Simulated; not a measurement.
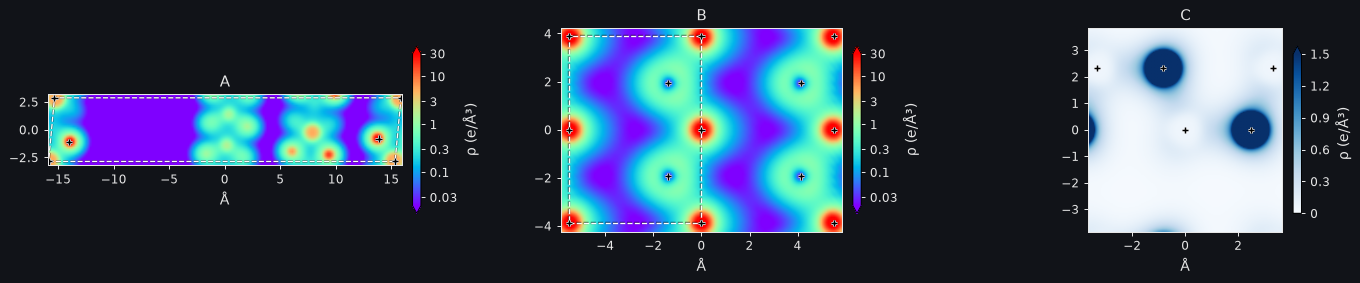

The valence electron density of 3 systems, each on a plane through atoms (crosses mark nuclei in the plane).

All numbers below come from DFT PBE, scalar-relativistic, plane waves, PAW.

System 1: AlAs, the (110) plane of the conventional cell. Space group P6₃mc; a structure from a database of computed crystals, not necessarily the ambient phase.

```xyz
4
Lattice="4.0417 0.0000 0.0000 -2.0208 3.5002 0.0000 0.0000 0.0000 6.6412" Properties=species:S:1:pos:R:3 pbc="T T T"
Al    0.0000    2.3335    0.0046
Al    2.0208    1.1667    3.3252
As    0.0000    2.3335    2.4924
As    2.0208    1.1667    5.8130
```

System 2: GaP, the (011) plane of the conventional cell. Space group F-43m.

```cif
data_structure
_symmetry_space_group_name_H-M 'P 1'
_symmetry_Int_Tables_number 1
_cell_length_a 5.5051
_cell_length_b 5.5051
_cell_length_c 5.5051
_cell_angle_alpha 90.000
_cell_angle_beta 90.000
_cell_angle_gamma 90.000
_cell_volume 166.84
loop_
_atom_site_label
_atom_site_type_symbol
_atom_site_fract_x
_atom_site_fract_y
_atom_site_fract_z
_atom_site_occupancy
Ga1 Ga 0.50000 0.50000 0.00000 1
Ga2 Ga 0.00000 0.50000 0.50000 1
Ga3 Ga 0.00000 0.00000 0.00000 1
Ga4 Ga 0.50000 0.00000 0.50000 1
P1 P 0.75000 0.75000 0.25000 1
P2 P 0.25000 0.75000 0.75000 1
P3 P 0.25000 0.25000 0.25000 1
P4 P 0.75000 0.25000 0.75000 1
```

System 3: WSe₂, the (111) plane of the conventional cell. Space group P-6m2; a structure from a database of computed crystals, not necessarily the ambient phase.

```
CELL_PARAMETERS angstrom
3.32061 0.00000 0.00000
-1.66030 2.87573 0.00000
0.00000 0.00000 31.02096
ATOMIC_POSITIONS crystal
W 0.66667 0.33333 0.00000
W 0.33333 0.66667 0.75435
W 0.33333 0.66667 0.24565
Se 0.33333 0.66667 0.05410
Se 0.66667 0.33333 0.80845
Se 0.66667 0.33333 0.29975
Se 0.33333 0.66667 0.94590
Se 0.66667 0.33333 0.70025
Se 0.66667 0.33333 0.19155
```

### Match each panel to its system.

Panel A is system 3, WSe₂: the plane holds W and Se. W–Se (2.55 Å): the density is about 0.54 e/Å³ at the midpoint. Panel B is system 2, GaP: the plane holds Ga and P. Ga–P (2.38 Å): ρ is about 0.53 e/Å³ halfway. Panel C is system 1, AlAs: the plane holds Al and As. Al–As (2.48 Å): ρ at the midpoint is about 0.46 e/Å³.

Wall time of the runs: PBE single point (2 atoms), 1.7 s on one thread; PBE cell relaxation (2 runs, 4 to 9 atoms), 24 s to 2.2 min each on 1 to 2 threads. They ran on various AMD EPYC, Arm Neoverse and Intel Xeon processors. Launch command of the longest: `dft run input.yaml --threads 2 --pin off --max-ram 5120MiB --backend cpu --events-out ev --progress --plain --runs-dir out`. This isn't a like-for-like benchmark. The hosts were shared, and the program was a development build.
